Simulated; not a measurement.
# WN2: a line through a two-coordinate scan

How does the energy of WN₂ (P-6m2, No. 187; 3 atoms in the cell) vary with lattice constant a (and b), at lattice constant c = 4.100 Å?

Program: an electronic-structure code. Level of theory: DFT PBE, scalar-relativistic, plane waves, PAW. These are calculated values, not measurements.

### 1 The structure to begin with

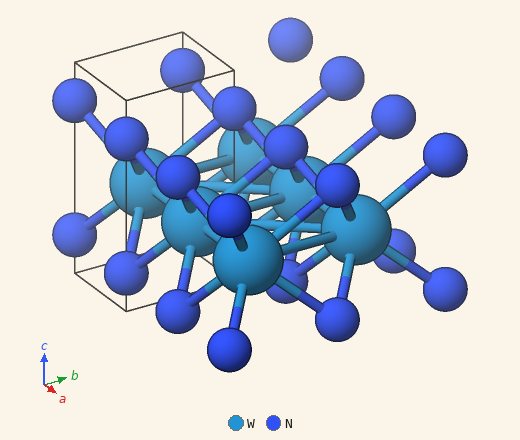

The starting structure, seen slightly off an axis (tungsten blue, nitrogen blue). 3×2×1 cells are drawn. Atoms on the faces are drawn again on the opposite ones.

Structure file:

```cif
data_structure
_symmetry_space_group_name_H-M 'P-6m2'
_symmetry_Int_Tables_number 187
_cell_length_a 2.9253
_cell_length_b 2.9253
_cell_length_c 3.9126
_cell_angle_alpha 90.000
_cell_angle_beta 90.000
_cell_angle_gamma 120.000
_cell_volume 28.99
loop_
_atom_site_label
_atom_site_type_symbol
_atom_site_symmetry_multiplicity
_atom_site_Wyckoff_symbol
_atom_site_fract_x
_atom_site_fract_y
_atom_site_fract_z
_atom_site_occupancy
W1 W 1 f 0.66667 0.33333 0.50000 1
N1 N 2 g 0.00000 0.00000 0.81825 1
```

It goes back to a database entry, which need not be the stable form.

It is the result of an earlier relaxation at this level (volume 9.66 Å³/atom; gap on the mesh: 1.11 eV).

### 2 The scan

The energy is mapped over the lattice constants a and c of the conventional cell.

First coordinate, lattice constant a (and b): 11 values from 2.720 to 3.130 Å. Second coordinate, lattice constant c: 11 values from 3.600 to 4.226 Å.

Nothing else is relaxed (fractional coordinates fixed). Energies count from the relaxed crystal. Points are written as (first, second).

### 3 The run at (2.720 Å, 4.100 Å)

File input.yaml:

```yaml
crystal:
  lattice:
    - [2.7205, 0.0, 0.0]
    - [-1.36025, 2.356022111, 0.0]
    - [0.0, 0.0, 4.1004]
  atoms:
    - { symbol: W, position: [0.6666666667, 0.3333333333, 0.5] }
    - { symbol: "N", position: [1.0, 0.0, 0.8182524167] }
    - { symbol: "N", position: [1.0, 0.0, 0.1817475833] }
basis:
  ecutwfc: 520.0
kpoints:
  mp_grid: { grid: [12, 12, 8] }
hamiltonian:
  xc: pbe
scf:
  occupations: { method: gaussian, width: 0.05 }
output:
  forces: true
  stress: true
  eigenvalues: true
```

Started as:

```sh
$ dft run input.yaml --threads 1 --pin off --max-ram 2048MiB --backend cpu --events-out ev --progress --plain --runs-dir out
```

Output, shortened:

```text
Warning: RAYON_NUM_THREADS=1 ignored (pool sized by the plan → 1); use --threads N
[...]
Pseudopotentials: kind: paw
Pseudopotential: W, paw, valence charge 14, recommended cutoff 420 eV (normal), W.paw
Pseudopotential: N, paw, valence charge 5, recommended cutoff 420 eV (normal), N.paw
Functional definition: PBE
[...]
Crystal: 3 atoms, lattice volume = 26.282 Å³
Basis set: ecut = 520 eV, 711 PW (Γ), exchange–correlation on 48×48×64 points (8 copies of the dense FFT grid, shifted against one another)
Bands: 16, of which v1, the nominal top of the filled ones, is band 12 counted from 1 (11 counted from 0)
Symmetry: 12 space group operations
Space group: P-6m2 (ITA 187), of the structure as read, at distance tolerance 3.0e-5 Å
k-points: 95 of 1152 (time reversal used)
[...]
SCF iter   1: F=—  HF=-11152.818499 eV  |F-HF|=—  |Δ(HF+E_count)|=         —  Δρ=1.77e-2  dr2=7.58e-2  ethr=1.77e-3  ⟨swp⟩=6.0  Hψ=8375  notcnv=0
[...]
SCF iter   6: F=-11152.806866 eV  HF=-11152.806866 eV  |F-HF|=4.20e-10  |Δ(HF+E_count)|=   1.09e-7  Δρ=2.95e-6  dr2=1.02e-9  ethr=4.17e-10  ⟨swp⟩=6.9  Hψ=7205  notcnv=0
[...]
SCF converged after 6 iterations
Free energy (F): -11152.806866 eV
[...]
E sigma→0 (E₀):  -11152.806866 eV
Fermi energy:    19.623986 eV
[...]
--- Forces (eV/Å), atoms counted from 1 ---
  atom   1  W     -0.00000000     0.00000000     0.00000000
  atom   2  N     -0.00000000     0.00000000     1.93735953
  atom   3  N     -0.00000000     0.00000000    -1.93735953
[...]
--- Stress (GPa, compression-positive) ---
       65.177799       0.000000       0.000000
        0.000000      65.177799       0.000000
        0.000000       0.000000     -19.775203
  P = ⅓ Tr σ = 36.8601 GPa (368.601 kbar)
--- Band table (eV; the first three rows and the last of 95) ---
  k-point 0: bands = ["-55.1630", "-19.5911", "-18.9286", "-18.9286", "-1.0831", "6.6631", "7.9749", "14.0383", "14.0383", "17.6032", "17.6032", "17.7247", "20.8968", "20.8968", "24.2215", "24.2215"]
[...]
```

It took 2.7 s on 1 thread of Intel Xeon 6975P-C (Granite Rapids), shared host; peak memory 0.41 GiB.

On the map this point reads 273 meV/atom.

### 4 The run at (2.761 Å, 4.100 Å)

Edit input.yaml of step 3 so:

```diff
@@ -2,4 +2,4 @@
   lattice:
-    - [2.7205, 0.0, 0.0]
-    - [-1.36025, 2.356022111, 0.0]
+    - [2.7614, 0.0, 0.0]
+    - [-1.3807, 2.39144255, 0.0]
     - [0.0, 0.0, 4.1004]
```

Started as:

```sh
$ dft run input.yaml --threads 1 --pin off --max-ram 2048MiB --backend cpu --events-out ev --progress --plain --runs-dir out
```

Output, shortened:

```text
Warning: RAYON_NUM_THREADS=1 ignored (pool sized by the plan → 1); use --threads N
[...]
[... 4 set-up lines as earlier in the session ...]
[...]
Crystal: 3 atoms, lattice volume = 27.078 Å³
Basis set: ecut = 520 eV, 735 PW (Γ), exchange–correlation on 48×48×64 points (8 copies of the dense FFT grid, shifted against one another)
Bands: 16, of which v1, the nominal top of the filled ones, is band 12 counted from 1 (11 counted from 0)
[... 2 set-up lines as earlier in the session ...]
k-points: 95 of 1152 (time reversal used)
[...]
SCF iter   1: F=—  HF=-11153.092161 eV  |F-HF|=—  |Δ(HF+E_count)|=         —  Δρ=1.54e-2  dr2=6.12e-2  ethr=1.77e-3  ⟨swp⟩=6.0  Hψ=8337  notcnv=0
[...]
SCF iter   6: F=-11153.083758 eV  HF=-11153.083758 eV  |F-HF|=4.75e-10  |Δ(HF+E_count)|=   9.64e-8  Δρ=2.75e-6  dr2=9.76e-10  ethr=3.90e-10  ⟨swp⟩=3.6  Hψ=6729  notcnv=0
[...]
SCF converged after 6 iterations
Free energy (F): -11153.083758 eV
[...]
E sigma→0 (E₀):  -11153.083758 eV
Fermi energy:    18.992987 eV
[...]
--- Forces (eV/Å), atoms counted from 1 ---
  atom   1  W      0.00000000    -0.00000000     0.00000000
  atom   2  N      0.00000000    -0.00000000     1.48565721
  atom   3  N      0.00000000    -0.00000000    -1.48565721
[...]
--- Stress (GPa, compression-positive) ---
       46.712620       0.000000       0.000000
        0.000000      46.712620       0.000000
        0.000000       0.000000     -25.689710
  P = ⅓ Tr σ = 22.5785 GPa (225.785 kbar)
--- Band table (eV; the first three rows and the last of 95) ---
  k-point 0: bands = ["-55.8635", "-20.2347", "-19.6892", "-19.6892", "-1.5609", "6.1073", "7.5038", "13.3918", "13.3918", "16.9180", "16.9180", "17.2157", "20.1949", "20.1949", "23.3952", "23.3952"]
[...]
```

Wall time 2.4 s (1 thread of Intel Xeon 6975P-C (Granite Rapids), shared host); peak memory 0.4 GiB.

That is 181 meV/atom from the zero.

### 5 Grid point (2.802 Å, 4.100 Å)

Edit input.yaml of step 4 so:

```diff
@@ -2,4 +2,4 @@
   lattice:
-    - [2.7614, 0.0, 0.0]
-    - [-1.3807, 2.39144255, 0.0]
+    - [2.8024, 0.0, 0.0]
+    - [-1.4012, 2.4269495916, 0.0]
     - [0.0, 0.0, 4.1004]
```

Started as:

```sh
$ dft run input.yaml --threads 1 --pin off --max-ram 2048MiB --backend cpu --events-out ev --progress --plain --runs-dir out
```

Output, shortened:

```text
[...]
SCF converged after 6 iterations
Free energy (F): -11153.277933 eV
[...]
E sigma→0 (E₀):  -11153.277933 eV
Fermi energy:    18.381332 eV
[...]
--- Forces (eV/Å), atoms counted from 1 ---
  atom   1  W      0.00000000    -0.00000000    -0.00000000
  atom   2  N     -0.00000000    -0.00000000     1.08546797
  atom   3  N     -0.00000000    -0.00000000    -1.08546797
[...]
--- Stress (GPa, compression-positive) ---
       30.501488       0.000000      -0.000000
        0.000000      30.501488      -0.000000
       -0.000000      -0.000000     -30.590914
  P = ⅓ Tr σ = 10.1374 GPa (101.374 kbar)
--- Band table (eV; the first three rows and the last of 95) ---
  k-point 0: bands = ["-56.5442", "-20.8634", "-20.4194", "-20.4194", "-2.0225", "5.5790", "7.0566", "12.7717", "12.7717", "16.2655", "16.2655", "16.7122", "19.5189", "19.5189", "22.6016", "22.6016"]
[...]
```

Run time: 2.4 s. Hardware: 1 thread of Intel Xeon 6975P-C (Granite Rapids), shared host; peak memory 0.41 GiB.

Energy on the map's scale: 116 meV/atom.

### 6 Point (2.843 Å, 4.100 Å)

Edit input.yaml of step 5 so:

```diff
@@ -2,4 +2,4 @@
   lattice:
-    - [2.8024, 0.0, 0.0]
-    - [-1.4012, 2.4269495916, 0.0]
+    - [2.8434, 0.0, 0.0]
+    - [-1.4217, 2.4624566331, 0.0]
     - [0.0, 0.0, 4.1004]
```

Started as:

```sh
$ dft run input.yaml --threads 1 --pin off --max-ram 2048MiB --backend cpu --events-out ev --progress --plain --runs-dir out
```

Output, shortened:

```text
[...]
SCF converged after 6 iterations
Free energy (F): -11153.397187 eV
[...]
E sigma→0 (E₀):  -11153.397187 eV
Fermi energy:    17.789297 eV
[...]
--- Forces (eV/Å), atoms counted from 1 ---
  atom   1  W      0.00000000     0.00000000     0.00000000
  atom   2  N      0.00000000     0.00000000     0.73425265
  atom   3  N      0.00000000     0.00000000    -0.73425265
[...]
--- Stress (GPa, compression-positive) ---
       16.346354       0.000000       0.000000
        0.000000      16.346354       0.000000
        0.000000       0.000000     -34.602199
  P = ⅓ Tr σ = -0.6365 GPa (-6.365 kbar)
--- Band table (eV; the first three rows and the last of 95) ---
  k-point 0: bands = ["-57.2032", "-21.4752", "-21.1192", "-21.1192", "-2.4677", "5.0774", "6.6325", "12.1783", "12.1783", "15.6453", "15.6453", "16.2154", "18.8687", "18.8687", "21.7491", "21.8409"]
[...]
```

Wall time 2.5 s (1 thread of Intel Xeon 6975P-C (Granite Rapids), shared host); peak memory 0.42 GiB.

That is 76 meV/atom from the zero.

### 7 The run at (2.884 Å, 4.100 Å)

Edit input.yaml of step 6 so:

```diff
@@ -2,4 +2,4 @@
   lattice:
-    - [2.8434, 0.0, 0.0]
-    - [-1.4217, 2.4624566331, 0.0]
+    - [2.8843, 0.0, 0.0]
+    - [-1.44215, 2.4978770721, 0.0]
     - [0.0, 0.0, 4.1004]
```

Started as:

```sh
$ dft run input.yaml --threads 1 --pin off --max-ram 2048MiB --backend cpu --events-out ev --progress --plain --runs-dir out
```

Output, shortened:

```text
Warning: RAYON_NUM_THREADS=1 ignored (pool sized by the plan → 1); use --threads N
[...]
[... 4 set-up lines as earlier in the session ...]
[...]
Crystal: 3 atoms, lattice volume = 29.542 Å³
Basis set: ecut = 520 eV, 807 PW (Γ), exchange–correlation on 48×48×64 points (8 copies of the dense FFT grid, shifted against one another)
Bands: 16, of which v1, the nominal top of the filled ones, is band 12 counted from 1 (11 counted from 0)
[... 1 set-up line as earlier in the session ...]
Space group: P-6m2 (ITA 187), of the structure as read, at distance tolerance 3.1e-5 Å
k-points: 95 of 1152 (time reversal used)
[...]
SCF iter   1: F=—  HF=-11153.451851 eV  |F-HF|=—  |Δ(HF+E_count)|=         —  Δρ=1.09e-2  dr2=3.49e-2  ethr=1.77e-3  ⟨swp⟩=6.0  Hψ=8156  notcnv=0
[...]
SCF iter   6: F=-11153.449323 eV  HF=-11153.449323 eV  |F-HF|=3.77e-10  |Δ(HF+E_count)|=   8.22e-8  Δρ=2.35e-6  dr2=8.59e-10  ethr=2.38e-10  ⟨swp⟩=3.0  Hψ=5943  notcnv=0
[...]
SCF converged after 6 iterations
Free energy (F): -11153.449323 eV
[...]
E sigma→0 (E₀):  -11153.449323 eV
Fermi energy:    17.217114 eV
[...]
--- Forces (eV/Å), atoms counted from 1 ---
  atom   1  W      0.00000000    -0.00000000     0.00000000
  atom   2  N     -0.00000000    -0.00000000     0.42919973
  atom   3  N     -0.00000000    -0.00000000    -0.42919973
[...]
--- Stress (GPa, compression-positive) ---
        4.053636      -0.000000       0.000000
       -0.000000       4.053636       0.000000
        0.000000       0.000000     -37.838096
  P = ⅓ Tr σ = -9.9103 GPa (-99.103 kbar)
--- Band table (eV; the first three rows and the last of 95) ---
  k-point 0: bands = ["-57.8390", "-22.0683", "-21.7885", "-21.7885", "-2.8963", "4.6018", "6.2307", "11.6116", "11.6116", "15.0567", "15.0567", "15.7268", "18.2444", "18.2444", "20.9153", "21.1129"]
[...]
```

It took 2.4 s on 1 thread of Intel Xeon 6975P-C (Granite Rapids), shared host; peak memory 0.42 GiB.

That is 59 meV/atom from the zero.

### 8 Point (2.966 Å, 4.100 Å)

Edit input.yaml of step 7 so:

```diff
@@ -2,4 +2,4 @@
   lattice:
-    - [2.8843, 0.0, 0.0]
-    - [-1.44215, 2.4978770721, 0.0]
+    - [2.9662, 0.0, 0.0]
+    - [-1.4831, 2.5688045527, 0.0]
     - [0.0, 0.0, 4.1004]
```

Started as:

```sh
$ dft run input.yaml --threads 1 --pin off --max-ram 2048MiB --backend cpu --events-out ev --progress --plain --runs-dir out
```

Output, shortened:

```text
Warning: RAYON_NUM_THREADS=1 ignored (pool sized by the plan → 1); use --threads N
[...]
[... 4 set-up lines as earlier in the session ...]
[...]
Crystal: 3 atoms, lattice volume = 31.243 Å³
Basis set: ecut = 520 eV, 891 PW (Γ), exchange–correlation on 48×48×64 points (8 copies of the dense FFT grid, shifted against one another)
Bands: 16, of which v1, the nominal top of the filled ones, is band 12 counted from 1 (11 counted from 0)
[... 2 set-up lines as earlier in the session ...]
k-points: 95 of 1152 (time reversal used)
[...]
SCF iter   1: F=—  HF=-11153.381988 eV  |F-HF|=—  |Δ(HF+E_count)|=         —  Δρ=9.73e-3  dr2=2.77e-2  ethr=1.77e-3  ⟨swp⟩=6.1  Hψ=8091  notcnv=0
[...]
SCF iter   6: F=-11153.381058 eV  HF=-11153.381058 eV  |F-HF|=5.00e-10  |Δ(HF+E_count)|=   8.75e-8  Δρ=2.75e-6  dr2=1.52e-9  ethr=2.53e-10  ⟨swp⟩=2.9  Hψ=5726  notcnv=0
[...]
SCF converged after 6 iterations
Free energy (F): -11153.381058 eV
[...]
E sigma→0 (E₀):  -11153.381058 eV
Fermi energy:    16.122616 eV
[...]
--- Forces (eV/Å), atoms counted from 1 ---
  atom   1  W     -0.00000000     0.00000000     0.00000000
  atom   2  N     -0.00000000     0.00000000    -0.05856109
  atom   3  N     -0.00000000     0.00000000     0.05856109
[...]
--- Stress (GPa, compression-positive) ---
      -15.845981      -0.000000      -0.000000
       -0.000000     -15.845981       0.000000
       -0.000000       0.000000     -42.429292
  P = ⅓ Tr σ = -24.7071 GPa (-247.071 kbar)
--- Band table (eV; the first three rows and the last of 95) ---
  k-point 0: bands = ["-59.0485", "-23.2041", "-23.0479", "-23.0479", "-3.7115", "3.7166", "5.4838", "10.5480", "10.5480", "13.9613", "13.9613", "14.7693", "17.0615", "17.0615", "19.3579", "19.7416"]
[...]
```

It took 2.6 s on 1 thread of Intel Xeon 6975P-C (Granite Rapids), shared host; peak memory 0.42 GiB.

Energy on the map's scale: 82 meV/atom.

### 9 Grid point (3.007 Å, 4.100 Å)

Edit input.yaml of step 8 so:

```diff
@@ -2,4 +2,4 @@
   lattice:
-    - [2.9662, 0.0, 0.0]
-    - [-1.4831, 2.5688045527, 0.0]
+    - [3.0072, 0.0, 0.0]
+    - [-1.5036, 2.6043115943, 0.0]
     - [0.0, 0.0, 4.1004]
```

Started as:

```sh
$ dft run input.yaml --threads 1 --pin off --max-ram 2048MiB --backend cpu --events-out ev --progress --plain --runs-dir out
```

Output, shortened:

```text
Warning: RAYON_NUM_THREADS=1 ignored (pool sized by the plan → 1); use --threads N
[...]
[... 4 set-up lines as earlier in the session ...]
[...]
Crystal: 3 atoms, lattice volume = 32.113 Å³
Basis set: ecut = 520 eV, 891 PW (Γ), exchange–correlation on 48×48×64 points (8 copies of the dense FFT grid, shifted against one another)
Bands: 16, of which v1, the nominal top of the filled ones, is band 12 counted from 1 (11 counted from 0)
[... 1 set-up line as earlier in the session ...]
Space group: P-6m2 (ITA 187), of the structure as read, at distance tolerance 3.2e-5 Å
k-points: 95 of 1152 (time reversal used)
[...]
SCF iter   1: F=—  HF=-11153.273518 eV  |F-HF|=—  |Δ(HF+E_count)|=         —  Δρ=9.53e-3  dr2=2.62e-2  ethr=1.77e-3  ⟨swp⟩=6.0  Hψ=8041  notcnv=0
[...]
SCF iter   6: F=-11153.272896 eV  HF=-11153.272896 eV  |F-HF|=1.11e-9  |Δ(HF+E_count)|=   1.05e-7  Δρ=3.14e-6  dr2=2.21e-9  ethr=2.86e-10  ⟨swp⟩=3.0  Hψ=5728  notcnv=0
[...]
SCF converged after 6 iterations
Free energy (F): -11153.272896 eV
[...]
E sigma→0 (E₀):  -11153.272896 eV
Fermi energy:    15.598602 eV
[...]
--- Forces (eV/Å), atoms counted from 1 ---
  atom   1  W     -0.00000000     0.00000000     0.00000000
  atom   2  N     -0.00000000     0.00000000    -0.24704212
  atom   3  N     -0.00000000     0.00000000     0.24704212
[...]
--- Stress (GPa, compression-positive) ---
      -23.783041      -0.000000       0.000000
        0.000000     -23.783041       0.000000
        0.000000       0.000000     -43.955361
  P = ⅓ Tr σ = -30.5071 GPa (-305.071 kbar)
--- Band table (eV; the first three rows and the last of 95) ---
  k-point 0: bands = ["-59.6228", "-23.7468", "-23.6405", "-23.6405", "-4.0996", "3.3040", "5.1362", "10.0489", "10.0489", "13.4513", "13.4513", "14.3010", "16.5007", "16.5007", "18.6308", "19.0953"]
[...]
```

Wall time 2.7 s (1 thread of Intel Xeon 6975P-C (Granite Rapids), shared host); peak memory 0.42 GiB.

On the map this point reads 118 meV/atom.

### 10 Point (3.048 Å, 4.100 Å)

Edit input.yaml of step 9 so:

```diff
@@ -2,4 +2,4 @@
   lattice:
-    - [3.0072, 0.0, 0.0]
-    - [-1.5036, 2.6043115943, 0.0]
+    - [3.0481, 0.0, 0.0]
+    - [-1.52405, 2.6397320333, 0.0]
     - [0.0, 0.0, 4.1004]
```

Started as:

```sh
$ dft run input.yaml --threads 1 --pin off --max-ram 2048MiB --backend cpu --events-out ev --progress --plain --runs-dir out
```

Output, shortened:

```text
[...]
SCF converged after 6 iterations
Free energy (F): -11153.123233 eV
[...]
E sigma→0 (E₀):  -11153.123233 eV
Fermi energy:    15.090715 eV
[...]
--- Forces (eV/Å), atoms counted from 1 ---
  atom   1  W      0.00000000    -0.00000000     0.00000000
  atom   2  N      0.00000000    -0.00000000    -0.40167605
  atom   3  N      0.00000000    -0.00000000     0.40167605
[...]
--- Stress (GPa, compression-positive) ---
      -30.550300      -0.000000       0.000000
        0.000000     -30.550300       0.000000
        0.000000       0.000000     -45.061961
  P = ⅓ Tr σ = -35.3875 GPa (-353.875 kbar)
--- Band table (eV; the first three rows and the last of 95) ---
  k-point 0: bands = ["-60.1754", "-24.2711", "-24.2082", "-24.2082", "-4.4743", "2.9108", "4.8054", "9.5716", "9.5716", "12.9659", "12.9659", "13.8415", "15.9605", "15.9605", "17.9378", "18.4755"]
[...]
```

It took 2.6 s on 1 thread of Intel Xeon 6975P-C (Granite Rapids), shared host; peak memory 0.41 GiB.

That is 168 meV/atom from the zero.

### 11 The run at (3.089 Å, 4.100 Å)

Edit input.yaml of step 10 so:

```diff
@@ -2,4 +2,4 @@
   lattice:
-    - [3.0481, 0.0, 0.0]
-    - [-1.52405, 2.6397320333, 0.0]
+    - [3.0891, 0.0, 0.0]
+    - [-1.54455, 2.6752390748, 0.0]
     - [0.0, 0.0, 4.1004]
@@ -21 +21,5 @@
   eigenvalues: true
+  write_density: true
+  write_potential: true
+  elf: true
+  volumetric_format: npy
```

Started as:

```sh
$ dft run input.yaml --threads 1 --pin off --max-ram 2048MiB --backend cpu --events-out ev --progress --plain --runs-dir out
```

Output, shortened:

```text
[...]
SCF converged after 6 iterations
Free energy (F): -11152.936308 eV
[...]
E sigma→0 (E₀):  -11152.936308 eV
Fermi energy:    14.595793 eV
[...]
--- Forces (eV/Å), atoms counted from 1 ---
  atom   1  W      0.00000000    -0.00000000     0.00000000
  atom   2  N     -0.00000000    -0.00000000    -0.52572199
  atom   3  N     -0.00000000    -0.00000000     0.52572199
[...]
--- Stress (GPa, compression-positive) ---
      -36.308877       0.000000       0.000000
        0.000000     -36.308877       0.000000
        0.000000       0.000000     -45.816475
  P = ⅓ Tr σ = -39.4781 GPa (-394.781 kbar)
--- Band table (eV; the first three rows and the last of 95) ---
  k-point 0: bands = ["-60.7096", "-24.7797", "-24.7548", "-24.7548", "-4.8382", "2.5338", "4.4888", "9.1129", "9.1129", "12.5016", "12.5016", "13.3886", "15.4373", "15.4373", "17.2738", "17.8779"]
[...]
```

Run time: 3.5 s. Hardware: 1 thread of Intel Xeon 6975P-C (Granite Rapids), shared host; peak memory 0.43 GiB.

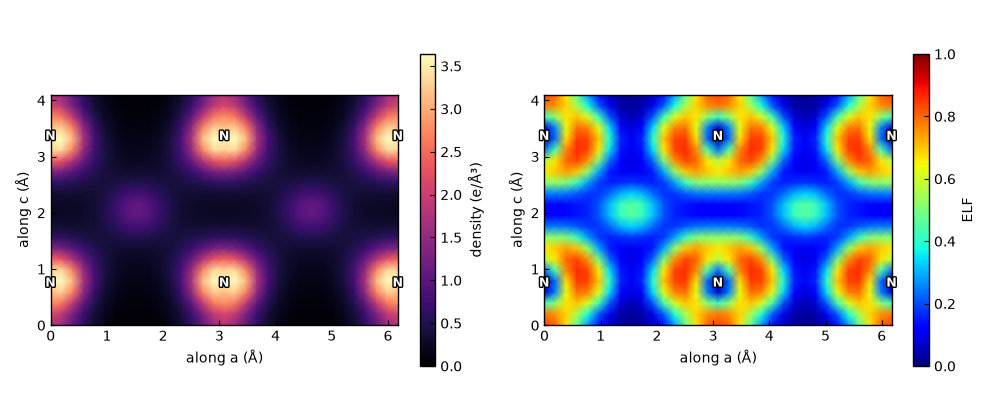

Density (left) and ELF (right) in the ac plane at y = 0.000 (fractional), which holds N. Only atoms in the plane are labelled. Both are smooth PAW fields of the valence electrons: close to the nuclei they are not physical.

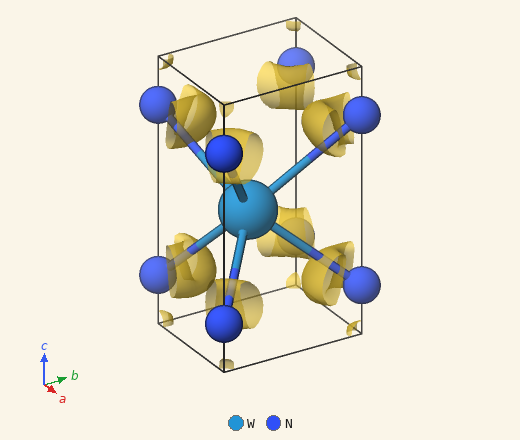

Surface of ELF = 0.78, a little under the main maxima, drawn in one cell.

Outside the cores ELF peaks at 0.88 on the N–W line, 0.7 Å from N; 0.84 on the N–N line, 0.7 Å from N; 0.61 between the atoms, 1.7 Å from W.

That is 230 meV/atom from the zero.

### 12 The line in numbers

| lattice constant a (and b) (Å) | step | energy (meV/atom) | slope (meV/atom per Å) | pressure (GPa) | band gap on the k-mesh (eV) | largest force on an atom (eV/Å) |
| --- | --- | --- | --- | --- | --- | --- |
| 2.720 | 3 | 273 | −2620 | 37 | 0.35 | 1.94 |
| 2.761 | 4 | 181 | −1906 | 23 | 0.39 | 1.49 |
| 2.802 | 5 | 116 | −1263 | 10 | 0.43 | 1.08 |
| 2.843 | 6 | 76 | −687 | −1 | 0.48 | 0.73 |
| 2.884 | 7 | 59 | −173 | −10 | 0.53 | 0.43 |
| 2.925 | – | 62 | 286 | −18 | 0.57 | 0.17 |
| 2.966 | 8 | 82 | 695 | −25 | 0.61 | 0.06 |
| 3.007 | 9 | 118 | 1057 | −31 | 0.65 | 0.25 |
| 3.048 | 10 | 168 | 1376 | −35 | 0.69 | 0.40 |
| 3.089 | 11 | 230 | 1657 | −39 | 0.73 | 0.53 |
| 3.130 | – | 303 | 1903 | −43 | 0.76 | 0.62 |

Energies count from the relaxed crystal. Rows without a step come from runs not printed here or follow by symmetry. Slopes come from the forces and the stress, not from differences of energies.

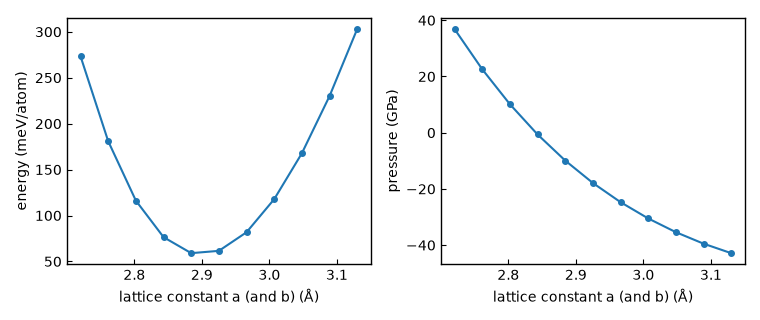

Energy and pressure along the line.

The lowest point of the line is at 2.884 Å, 59 meV/atom from the zero. Energies and slopes round the minimum, fitted together, put the minimum at 2.8991 Å, with a curvature of about 11000 meV/atom per Å². The highest point, at 3.130 Å, lies 244 meV/atom above the lowest. This is one cut through a surface in two coordinates; the map's lowest point lies off it. The gap on the mesh closes on part of the grid. These runs have no spin-orbit coupling; with W it would split and shift bands.
